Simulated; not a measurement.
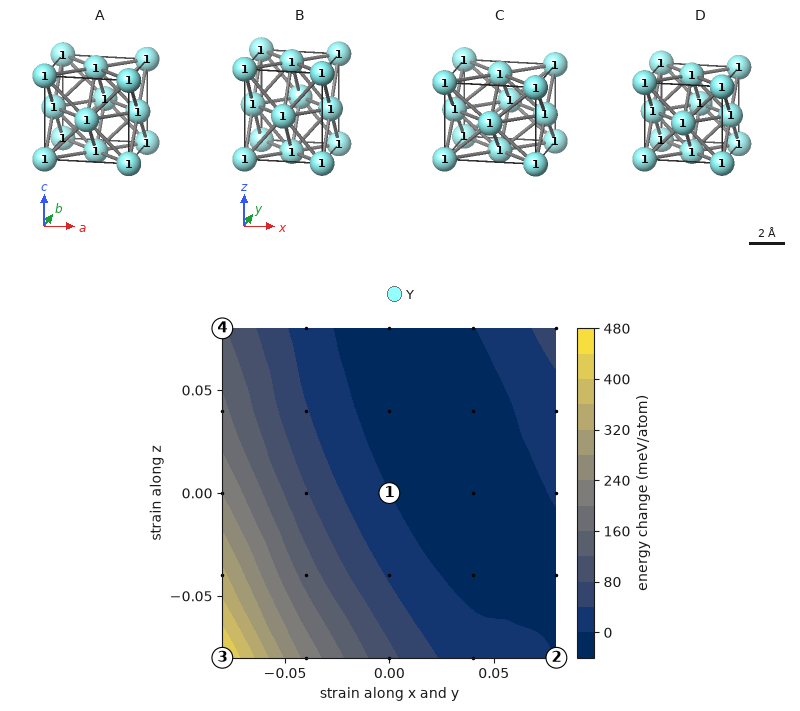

Crystalline Y (Fm-3m): the cell is strained equally along x and y and separately along z, with the atoms kept at their fractional coordinates. x, y and z are the Cartesian axes of the input. The map is interpolated between the computed points (dots). The frames are shuffled; each belongs to one numbered point. The picture is a ball-and-stick view of the conventional cell (4 times the calculation's cell), seen slightly off an axis. Lengths and directions refer to the drawn axes.

Method: DFT r2SCAN, scalar-relativistic, plane waves, PAW. Settings: plane-wave cutoff 500 eV; k-point mesh 16 × 16 × 16; occupations gaussian; smearing width 0.15 eV; no spin polarisation. Energies (free energies at the smearing named) are counted from the cell as listed in its source, which wasn't relaxed.

Which frame belongs to which numbered point?

Answer. Point 1 is frame A, at (0.000, 0.000) and 0 meV/atom; 2 is frame C, at (0.080, −0.080) and −1 meV/atom; 3 is frame D, at (−0.080, −0.080) and 448 meV/atom; 4 is frame B, at (−0.080, 0.080) and 123 meV/atom. In pairs of (strain along x and y; strain along z): the lowest computed point lies at (0.040, 0.000) (−23 meV/atom), the highest at (−0.080, −0.080) (448 meV/atom). The valley is tilted: raising the in-plane strain is made harder by raising the strain along z. Over the ranges scanned the energy rises more along the first axis, the in-plane strain. The pressure runs from −4.5 GPa at (0.080, 0.080) to 20.4 GPa at (−0.080, −0.080).

Time and hardware: 24 of the runs behind this (r2SCAN single point) needed 6.4 to 35 s of wall time each (median 21 s), on one thread of Arm Neoverse N1 or Arm Neoverse V1. Launch command: `dft run input.yaml --threads 1 --pin off --max-ram 2560MiB --backend cpu --events-out ev --progress --plain --runs-dir out`. The hosts were shared, so the times are rough. The program was a development build.
